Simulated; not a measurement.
Run report: BaCd23S24, geometry relaxation (part 5 of 5)

Continued. System: BaCd23S24 (defect cell, 48 atoms in the cell). Method: DFT, PBE, plane-wave PAW, default files, scalar-relativistic, no spin polarisation; cutoff 420 eV, 3×2×2 k-mesh, Fermi–Dirac smearing of 0.01 eV. The structure derives from an entry of the Crystallography Open Database. It belongs to a series of runs on one base structure; here: Ba on a Cd site, charge +0, ions relaxed.

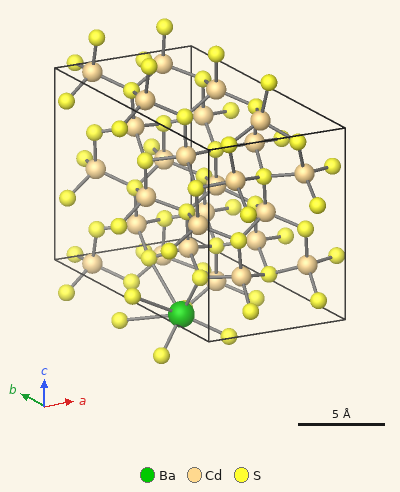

*The geometry at step 13 of the log (ball-and-stick view of the cell of the calculation, seen at an oblique angle; bonded neighbours outside the cell are drawn too).*

Trajectory as extended XYZ, continued
```
48
Lattice="8.3000 0.0000 0.0000 -6.2250 10.7820 0.0000 0.0000 0.0000 13.4740" Properties=species:S:1:pos:R:3:forces:R:3 step=10 energy=-217484.38490
Ba   -0.7653    2.8292    0.2451    0.0059   0.0179   0.0314
Cd    0.0366    2.3596    6.6724    0.0063   0.0026   0.0133
Cd   -2.1012    6.1879   -0.0668    0.0252  -0.0098  -0.0013
Cd   -2.0838    5.9892    6.7188    0.0153  -0.0001  -0.0040
Cd   -4.2213    9.7983   -0.0075   -0.0017   0.0026  -0.0053
Cd   -4.1052    9.5486    6.7626    0.0049  -0.0025   0.0103
Cd    3.8636    2.2472   -0.0816   -0.0374   0.0272   0.0120
Cd    4.1700    2.4119    6.7858   -0.0097   0.0012   0.0052
Cd    2.2087    6.0280   -0.0299    0.0023   0.0424  -0.0009
Cd    2.1970    6.0002    6.7176   -0.0159  -0.0011   0.0011
Cd   -0.0229    9.4727   -0.0277   -0.0082   0.0444   0.0056
Cd    0.0388    9.4714    6.7057   -0.0031  -0.0047   0.0140
Cd    2.2972    1.1207    3.4516   -0.0087   0.0048   0.0064
Cd    1.9966    1.2157   10.1428   -0.0186   0.0183   0.0222
Cd    0.1397    4.7805    3.5270   -0.0025   0.0036  -0.0230
Cd    0.0234    4.8428    9.9327   -0.0017   0.0329   0.0194
Cd   -1.9917    8.2846    3.3051   -0.0006  -0.0029  -0.0037
Cd   -2.0725    8.3948   10.0991   -0.0108   0.0071   0.0008
Cd    6.2974    1.0827    3.5063    0.0009  -0.0161   0.0340
Cd    6.1650    1.1445    9.9380    0.0026   0.0153   0.0206
Cd    4.2502    4.7240    3.2880    0.0078   0.0096   0.0194
Cd    4.1797    4.7804   10.1563    0.0063  -0.0173  -0.0078
Cd    2.1839    8.3458    3.3104   -0.0026   0.0017  -0.0058
Cd    2.1042    8.3721   10.1207    0.0082   0.0085  -0.0117
S     0.1391    2.3159    2.9856    0.0075   0.0143  -0.0211
S    -0.0626    2.4177    9.2395    0.0052  -0.0397   0.0069
S    -1.9283    5.8713    2.4691   -0.0158   0.0021   0.0148
S    -2.1153    6.0132    9.2400    0.0086   0.0119   0.0117
S    -4.0403    9.5570    2.5181    0.0027  -0.0295  -0.0081
S    -4.1439    9.6155    9.2892   -0.0236  -0.0380  -0.0131
S     4.3143    2.3226    2.4607   -0.0011  -0.0199  -0.0283
S     4.0684    2.4096    9.2968    0.0060   0.0291  -0.0020
S     2.1648    5.9303    2.5125    0.0081   0.0196   0.0009
S     2.1641    6.0010    9.2410   -0.0107   0.0117  -0.0029
S     0.0811    9.5249    2.5200   -0.0011   0.0050  -0.0253
S     0.0207    9.5042    9.2297    0.0277  -0.0244  -0.0318
S     2.1481    1.1579    5.9745   -0.0053   0.0119  -0.0132
S     1.6754    1.3620   12.6594    0.0188  -0.0151  -0.0188
S     0.0568    4.8183    6.0293   -0.0041   0.0164   0.0139
S     0.0538    5.3139   12.4082   -0.0332  -0.0284  -0.0241
S    -2.0594    8.3560    5.8434    0.0000  -0.0164  -0.0078
S    -2.2159    8.5137   12.6227   -0.0260  -0.0020  -0.0056
S     6.2166    1.1320    6.0203    0.0097   0.0187  -0.0269
S     5.7589    0.9322   12.4115    0.0196  -0.0444  -0.0117
S     4.2050    4.7497    5.8283    0.0074  -0.0134  -0.0252
S     4.2478    4.7061   12.6984    0.0111  -0.0110  -0.0013
S     2.1443    8.3708    5.8458    0.0000  -0.0046   0.0354
S     2.1185    8.4398   12.6483    0.0228  -0.0394   0.0322
48
Lattice="8.3000 0.0000 0.0000 -6.2250 10.7820 0.0000 0.0000 0.0000 13.4740" Properties=species:S:1:pos:R:3:forces:R:3 step=11 energy=-217484.38781
Ba   -0.8669    2.8172    0.2847   -0.0150  -0.0096  -0.0017
Cd    0.0525    2.3728    6.6826    0.0014   0.0011   0.0053
Cd   -2.0817    6.1855   -0.0721    0.0325  -0.0198  -0.0057
Cd   -2.0688    5.9874    6.7213    0.0030   0.0020   0.0029
Cd   -4.2341    9.7944   -0.0139    0.0173  -0.0051   0.0080
Cd   -4.0907    9.5589    6.7665    0.0031  -0.0019   0.0019
Cd    3.7971    2.2489   -0.0950    0.0361   0.0310   0.0136
Cd    4.1653    2.4126    6.7904   -0.0024  -0.0088  -0.0024
Cd    2.2086    6.0115   -0.0322    0.0171   0.0404  -0.0035
Cd    2.2013    5.9974    6.7148   -0.0042   0.0082  -0.0041
Cd   -0.0318    9.4774   -0.0315   -0.0140   0.0270  -0.0063
Cd    0.0410    9.4787    6.6993   -0.0010  -0.0014   0.0097
Cd    2.3195    1.1147    3.4351   -0.0022   0.0002  -0.0033
Cd    1.9838    1.2257   10.1678    0.0037  -0.0016  -0.0247
Cd    0.1637    4.7865    3.5034   -0.0065   0.0017  -0.0090
Cd    0.0273    4.8499    9.9424   -0.0026   0.0114  -0.0085
Cd   -1.9756    8.2807    3.3012   -0.0032   0.0015  -0.0110
Cd   -2.0716    8.4155   10.0930    0.0001   0.0120   0.0036
Cd    6.3215    1.0807    3.5252    0.0027  -0.0028   0.0113
Cd    6.1572    1.1507    9.9346   -0.0056  -0.0021   0.0224
Cd    4.2603    4.7128    3.2919    0.0002  -0.0144   0.0063
Cd    4.1872    4.7904   10.1497    0.0040  -0.0063   0.0101
Cd    2.1932    8.3557    3.3243   -0.0036   0.0031   0.0067
Cd    2.1066    8.3752   10.1263   -0.0025  -0.0010   0.0045
S     0.1626    2.3173    2.9791    0.0003  -0.0005  -0.0155
S    -0.0694    2.4194    9.2450    0.0124   0.0085  -0.0187
S    -1.9241    5.8659    2.4664    0.0318   0.0012   0.0036
S    -2.1059    6.0287    9.2443    0.0057  -0.0158  -0.0081
S    -4.0275    9.5458    2.5112    0.0080   0.0117   0.0006
S    -4.1519    9.6242    9.2926    0.0201   0.0086  -0.0052
S     4.3428    2.3137    2.4377   -0.0140   0.0134   0.0065
S     4.0562    2.4189    9.3002   -0.0090  -0.0076  -0.0003
S     2.1921    5.9452    2.5115   -0.0234  -0.0120   0.0098
S     2.1652    6.0075    9.2388   -0.0089  -0.0097   0.0119
S     0.0929    9.5320    2.5145    0.0016  -0.0102   0.0086
S     0.0309    9.5073    9.2217   -0.0156   0.0017  -0.0013
S     2.1503    1.1629    5.9581    0.0211  -0.0030   0.0099
S     1.6120    1.3593   12.6727   -0.0204  -0.0152   0.0056
S     0.0650    4.8234    6.0101    0.0061   0.0067   0.0242
S     0.0615    5.2473   12.4241   -0.0330   0.0098   0.0232
S    -2.0528    8.3532    5.8382   -0.0020   0.0094   0.0116
S    -2.2266    8.5033   12.6183   -0.0053   0.0196  -0.0021
S     6.2286    1.1472    6.0298   -0.0191  -0.0058  -0.0127
S     5.6938    0.9135   12.3954    0.0198  -0.0043  -0.0125
S     4.2165    4.7483    5.8297   -0.0041   0.0058  -0.0126
S     4.2608    4.6994   12.6963   -0.0185  -0.0188  -0.0100
S     2.1543    8.3774    5.8624   -0.0019  -0.0150  -0.0264
S     2.1080    8.4265   12.6573   -0.0103  -0.0437  -0.0162
48
Lattice="8.3000 0.0000 0.0000 -6.2250 10.7820 0.0000 0.0000 0.0000 13.4740" Properties=species:S:1:pos:R:3:forces:R:3 step=13 energy=-217484.38972
Ba   -0.8499    2.7994    0.2797   -0.0039   0.0031  -0.0001
Cd    0.0515    2.3678    6.6785    0.0001  -0.0009  -0.0015
Cd   -2.0674    6.1740   -0.0725   -0.0035  -0.0016   0.0008
Cd   -2.0683    5.9880    6.7223    0.0000   0.0009   0.0005
Cd   -4.2302    9.7896   -0.0140    0.0010  -0.0048   0.0007
Cd   -4.0922    9.5530    6.7623   -0.0006   0.0002   0.0006
Cd    3.8050    2.2645   -0.0887    0.0020   0.0003  -0.0008
Cd    4.1655    2.4164    6.7870   -0.0001  -0.0012   0.0005
Cd    2.2100    6.0316   -0.0283    0.0025  -0.0002  -0.0028
Cd    2.2013    6.0001    6.7185   -0.0003   0.0022   0.0006
Cd   -0.0387    9.4885   -0.0338   -0.0004   0.0002  -0.0002
Cd    0.0403    9.4769    6.7031    0.0008  -0.0001   0.0019
Cd    2.3137    1.1147    3.4384   -0.0006   0.0004  -0.0014
Cd    1.9856    1.2264   10.1595    0.0023  -0.0018  -0.0025
Cd    0.1565    4.7827    3.5108   -0.0006   0.0003   0.0013
Cd    0.0261    4.8553    9.9438    0.0004   0.0013  -0.0012
Cd   -1.9788    8.2809    3.2985    0.0003   0.0007  -0.0007
Cd   -2.0726    8.4152   10.0972    0.0008   0.0015  -0.0003
Cd    6.3152    1.0772    3.5258   -0.0005  -0.0010   0.0013
Cd    6.1622    1.1555    9.9328   -0.0008  -0.0015   0.0012
Cd    4.2596    4.7157    3.2914    0.0013  -0.0013  -0.0011
Cd    4.1883    4.7861   10.1536   -0.0012   0.0015   0.0010
Cd    2.1906    8.3521    3.3197    0.0001   0.0030   0.0009
Cd    2.1079    8.3779   10.1199    0.0000   0.0006   0.0006
S     0.1564    2.3147    2.9829    0.0012   0.0000  -0.0007
S    -0.0652    2.4241    9.2399    0.0000  -0.0001   0.0026
S    -1.9210    5.8664    2.4685    0.0001  -0.0009   0.0018
S    -2.1073    6.0273    9.2451    0.0005  -0.0005  -0.0011
S    -4.0299    9.5473    2.5117   -0.0010  -0.0003  -0.0006
S    -4.1476    9.6245    9.2879   -0.0001   0.0006   0.0008
S     4.3357    2.3158    2.4443   -0.0006   0.0023  -0.0025
S     4.0581    2.4185    9.2966    0.0001   0.0001  -0.0002
S     2.1835    5.9401    2.5146   -0.0003  -0.0021   0.0005
S     2.1662    6.0068    9.2430   -0.0009  -0.0013  -0.0002
S     0.0909    9.5304    2.5122   -0.0004  -0.0003   0.0013
S     0.0275    9.5094    9.2237   -0.0002   0.0005  -0.0010
S     2.1536    1.1596    5.9614    0.0001   0.0011   0.0017
S     1.6249    1.3537   12.6691    0.0039  -0.0065  -0.0015
S     0.0664    4.8224    6.0191   -0.0002  -0.0002  -0.0002
S     0.0667    5.2379   12.4299    0.0026   0.0032  -0.0005
S    -2.0520    8.3532    5.8375   -0.0008  -0.0008  -0.0003
S    -2.2266    8.4959   12.6213    0.0004   0.0058  -0.0023
S     6.2241    1.1441    6.0284    0.0000   0.0007   0.0000
S     5.6917    0.9187   12.3893   -0.0035   0.0019   0.0019
S     4.2153    4.7527    5.8280   -0.0002   0.0002  -0.0002
S     4.2550    4.7079   12.6980   -0.0007  -0.0033   0.0007
S     2.1509    8.3752    5.8563    0.0005  -0.0006  -0.0003
S     2.1013    8.4325   12.6507    0.0004  -0.0013   0.0007
48
Lattice="8.3000 0.0000 0.0000 -6.2250 10.7820 0.0000 0.0000 0.0000 13.4740" Properties=species:S:1:pos:R:3:forces:R:3 step=14 energy=-217484.38973
Ba   -0.8499    2.7994    0.2797   -0.0040   0.0033   0.0001
Cd    0.0515    2.3678    6.6785    0.0001  -0.0009  -0.0015
Cd   -2.0674    6.1740   -0.0725   -0.0035  -0.0016   0.0008
Cd   -2.0683    5.9880    6.7223    0.0000   0.0009   0.0005
Cd   -4.2302    9.7896   -0.0140    0.0010  -0.0048   0.0006
Cd   -4.0922    9.5530    6.7623   -0.0006   0.0002   0.0006
Cd    3.8050    2.2645   -0.0887    0.0020   0.0003  -0.0008
Cd    4.1655    2.4164    6.7870   -0.0001  -0.0012   0.0006
Cd    2.2100    6.0316   -0.0283    0.0025  -0.0002  -0.0028
Cd    2.2013    6.0001    6.7185   -0.0003   0.0022   0.0006
Cd   -0.0387    9.4885   -0.0338   -0.0005   0.0002  -0.0002
Cd    0.0403    9.4769    6.7031    0.0008  -0.0001   0.0019
Cd    2.3137    1.1147    3.4384   -0.0006   0.0003  -0.0014
Cd    1.9856    1.2264   10.1595    0.0023  -0.0018  -0.0025
Cd    0.1565    4.7827    3.5108   -0.0006   0.0004   0.0013
Cd    0.0261    4.8553    9.9438    0.0004   0.0013  -0.0012
Cd   -1.9788    8.2809    3.2985    0.0003   0.0007  -0.0007
Cd   -2.0726    8.4152   10.0972    0.0008   0.0015  -0.0003
Cd    6.3152    1.0772    3.5258   -0.0005  -0.0011   0.0013
Cd    6.1622    1.1555    9.9328   -0.0008  -0.0015   0.0012
Cd    4.2596    4.7157    3.2914    0.0012  -0.0013  -0.0011
Cd    4.1883    4.7861   10.1536   -0.0012   0.0015   0.0011
Cd    2.1906    8.3521    3.3197    0.0001   0.0030   0.0008
Cd    2.1079    8.3779   10.1199   -0.0001   0.0006   0.0006
S     0.1564    2.3147    2.9829    0.0012   0.0000  -0.0007
S    -0.0652    2.4241    9.2399    0.0000  -0.0001   0.0026
S    -1.9210    5.8664    2.4685    0.0001  -0.0009   0.0018
S    -2.1073    6.0273    9.2451    0.0005  -0.0005  -0.0011
S    -4.0299    9.5473    2.5117   -0.0010  -0.0003  -0.0007
S    -4.1476    9.6245    9.2879   -0.0001   0.0007   0.0008
S     4.3357    2.3158    2.4443   -0.0006   0.0023  -0.0025
S     4.0581    2.4185    9.2966    0.0001   0.0001  -0.0002
S     2.1835    5.9401    2.5146   -0.0003  -0.0021   0.0005
S     2.1662    6.0068    9.2430   -0.0009  -0.0013  -0.0001
S     0.0909    9.5304    2.5122   -0.0004  -0.0003   0.0013
S     0.0275    9.5094    9.2237   -0.0002   0.0005  -0.0010
S     2.1536    1.1596    5.9614    0.0001   0.0011   0.0017
S     1.6249    1.3537   12.6691    0.0039  -0.0065  -0.0015
S     0.0664    4.8224    6.0191   -0.0002  -0.0002  -0.0002
S     0.0667    5.2379   12.4299    0.0026   0.0032  -0.0005
S    -2.0520    8.3532    5.8375   -0.0008  -0.0008  -0.0003
S    -2.2266    8.4959   12.6213    0.0004   0.0058  -0.0023
S     6.2241    1.1441    6.0284    0.0000   0.0007   0.0000
S     5.6917    0.9187   12.3893   -0.0035   0.0019   0.0019
S     4.2153    4.7527    5.8280   -0.0002   0.0002  -0.0002
S     4.2550    4.7079   12.6980   -0.0007  -0.0034   0.0007
S     2.1509    8.3752    5.8563    0.0005  -0.0006  -0.0003
S     2.1013    8.4325   12.6507    0.0004  -0.0012   0.0007
```

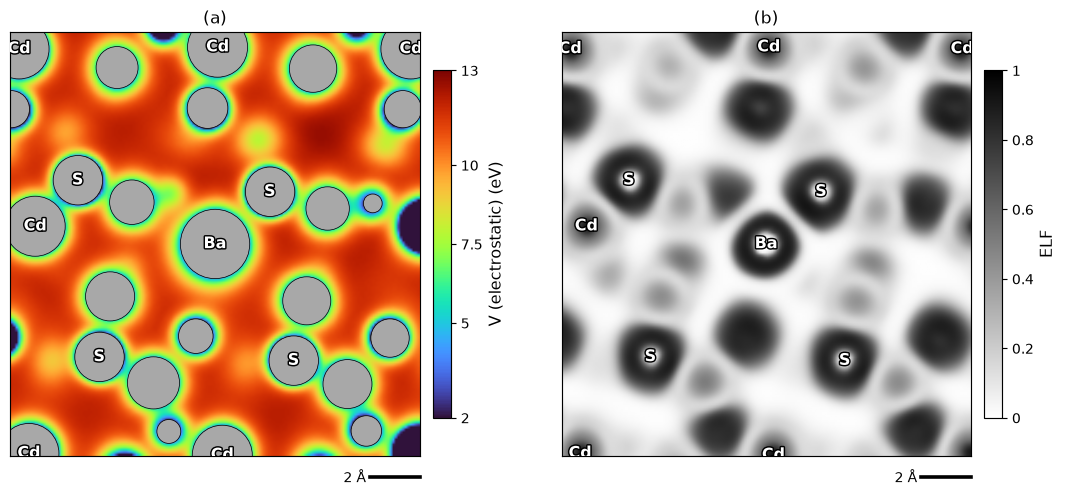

*(a) electrostatic potential energy of an electron; (b) electron localisation function on the (111) plane of the calculation cell. Grey discs, where drawn, cover atomic cores.*

Atoms in the plane: Ba, Cd and S. Cd–S (2.54 Å): the ELF is about 0.30 at the midpoint. Ba–S (3.06 Å): the ELF peaks at about 0.90 in the valence shell of S, 0.8 Å from its nucleus, and drops to about 0.15 between the two atoms. The strong features right at Ba and Cd lie inside the PAW spheres (semicore, d or f shells) and say nothing about bonding. Outside the cores the potential energy rises away from the atoms and is highest about 1.8 Å from the nearest atoms; outside the discs it spans about 10 eV, and its zero is arbitrary. Core electrons are frozen (PAW), so the fields are smoothed inside the atomic spheres.

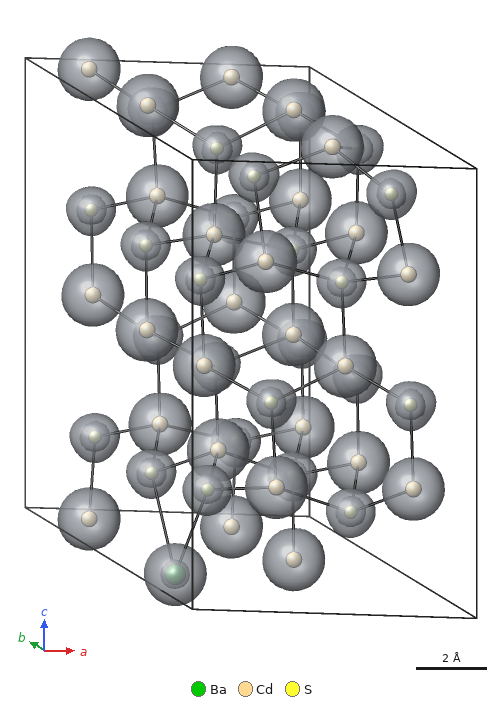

*Isosurface of the valence pseudo-density at 1 e/Å³ (grey), seen slightly off an axis. Sticks mark near contacts. The outline is the calculation cell.*

At this value the density breaks into separate islands; it holds about 65 % of the electrons treated as valence (semicore included). It is pinched off along the Cd–S (2.45 Å), Ba–S (2.91 Å), Cd–S (2.50 Å) and Cd–S (2.54 Å) contacts. On the grid the lowest density along these lines, outside the cores, is 0.48 e/Å³ (Cd–S, 2.45 Å), 0.27 e/Å³ (Ba–S, 2.91 Å), 0.43 e/Å³ (Cd–S, 2.50 Å) and 0.41 e/Å³ (Cd–S, 2.54 Å).

The run was set up as follows.

Input file
```yaml
crystal:
  lattice:
    - [8.3, 0.0, 0.0]
    - [-6.225, 10.7820162771, 0.0]
    - [0.0, 0.0, 13.474]
  atoms:
    - { symbol: Ba, position: [0.1666666666, 0.2222222222, 0.0] }
    - { symbol: Cd, position: [0.1666666666, 0.2222222222, 0.5] }
    - { symbol: Cd, position: [0.1666666666, 0.5555555556, 0.0] }
    - { symbol: Cd, position: [0.1666666666, 0.5555555556, 0.5] }
    - { symbol: Cd, position: [0.1666666666, 0.8888888889, 0.0] }
    - { symbol: Cd, position: [0.1666666666, 0.8888888889, 0.5] }
    - { symbol: Cd, position: [0.6666666666, 0.2222222222, 0.0] }
    - { symbol: Cd, position: [0.6666666666, 0.2222222222, 0.5] }
    - { symbol: Cd, position: [0.6666666666, 0.5555555556, 0.0] }
    - { symbol: Cd, position: [0.6666666666, 0.5555555556, 0.5] }
    - { symbol: Cd, position: [0.6666666666, 0.8888888889, 0.0] }
    - { symbol: Cd, position: [0.6666666666, 0.8888888889, 0.5] }
    - { symbol: Cd, position: [0.3333333334, 0.1111111111, 0.25] }
    - { symbol: Cd, position: [0.3333333334, 0.1111111111, 0.75] }
    - { symbol: Cd, position: [0.3333333334, 0.4444444444, 0.25] }
    - { symbol: Cd, position: [0.3333333334, 0.4444444444, 0.75] }
    - { symbol: Cd, position: [0.3333333334, 0.7777777778, 0.25] }
    - { symbol: Cd, position: [0.3333333334, 0.7777777778, 0.75] }
    - { symbol: Cd, position: [0.8333333334, 0.1111111111, 0.25] }
    - { symbol: Cd, position: [0.8333333334, 0.1111111111, 0.75] }
    - { symbol: Cd, position: [0.8333333334, 0.4444444444, 0.25] }
    - { symbol: Cd, position: [0.8333333334, 0.4444444444, 0.75] }
    - { symbol: Cd, position: [0.8333333334, 0.7777777778, 0.25] }
    - { symbol: Cd, position: [0.8333333334, 0.7777777778, 0.75] }
    - { symbol: S, position: [0.1666666666, 0.2222222222, 0.1875] }
    - { symbol: S, position: [0.1666666666, 0.2222222222, 0.6875] }
    - { symbol: S, position: [0.1666666666, 0.5555555556, 0.1875] }
    - { symbol: S, position: [0.1666666666, 0.5555555556, 0.6875] }
    - { symbol: S, position: [0.1666666666, 0.8888888889, 0.1875] }
    - { symbol: S, position: [0.1666666666, 0.8888888889, 0.6875] }
    - { symbol: S, position: [0.6666666666, 0.2222222222, 0.1875] }
    - { symbol: S, position: [0.6666666666, 0.2222222222, 0.6875] }
    - { symbol: S, position: [0.6666666666, 0.5555555556, 0.1875] }
    - { symbol: S, position: [0.6666666666, 0.5555555556, 0.6875] }
    - { symbol: S, position: [0.6666666666, 0.8888888889, 0.1875] }
    - { symbol: S, position: [0.6666666666, 0.8888888889, 0.6875] }
    - { symbol: S, position: [0.3333333334, 0.1111111111, 0.4375] }
    - { symbol: S, position: [0.3333333334, 0.1111111111, 0.9375] }
    - { symbol: S, position: [0.3333333334, 0.4444444444, 0.4375] }
    - { symbol: S, position: [0.3333333334, 0.4444444444, 0.9375] }
    - { symbol: S, position: [0.3333333334, 0.7777777778, 0.4375] }
    - { symbol: S, position: [0.3333333334, 0.7777777778, 0.9375] }
    - { symbol: S, position: [0.8333333334, 0.1111111111, 0.4375] }
    - { symbol: S, position: [0.8333333334, 0.1111111111, 0.9375] }
    - { symbol: S, position: [0.8333333334, 0.4444444444, 0.4375] }
    - { symbol: S, position: [0.8333333334, 0.4444444444, 0.9375] }
    - { symbol: S, position: [0.8333333334, 0.7777777778, 0.4375] }
    - { symbol: S, position: [0.8333333334, 0.7777777778, 0.9375] }
kpoints:
  mp_grid: { grid: [3, 2, 2] }
scf:
  occupations: { method: fermi_dirac, width: 0.01 }
hamiltonian:
  xc: pbe
  pseudopotentials: { kind: paw }
output:
  forces: true
  stress: true
  populations: true
  efg:
    quadrupole_moments_barn: { Ba: 0.236, S: -0.0694 }
    contact_densities: true
  write_density: true
  write_potential: true
  elf: true
  volumetric_format: npy
relax:
  f_tol: 0.03
  max_steps: 40
```

Command:
```bash
dft run input.yaml --threads 4 --pin off --max-ram 10240MiB --backend cpu --events-out ev --progress --plain --runs-dir out
```

Summary

| quantity | value |
| --- | --- |
| outcome | converged |
| electrons treated | 614 |
| free energy | −217484.3897 eV |
| Fermi energy | 7.478 eV |
| gap on the k-point mesh | 1.24 eV |
| pressure | 2.75 GPa |
| final volume | 1205.80 Å³ |
| field gradient V_zz (10²¹ V/m²) | Ba 10.57, Cd 2.47, Cd −5.12, Cd 0.69, Cd −4.06, Cd 1.39, Cd −6.60, Cd 1.43 (the first 8 of 48 sites) |
| largest force (length of the vector) at the end | 0.008 eV/Å |
| hardware | 4 threads of Arm Neoverse V2, 24 GiB of memory available, shared host |
| wall time | 29 min (CPU time 1.9 h) |
| peak memory | 8.2 GiB |

Remarks

Notes on the run: the field gradients leave out spin–orbit coupling; the SCF threshold is looser than advised for the printed stress.
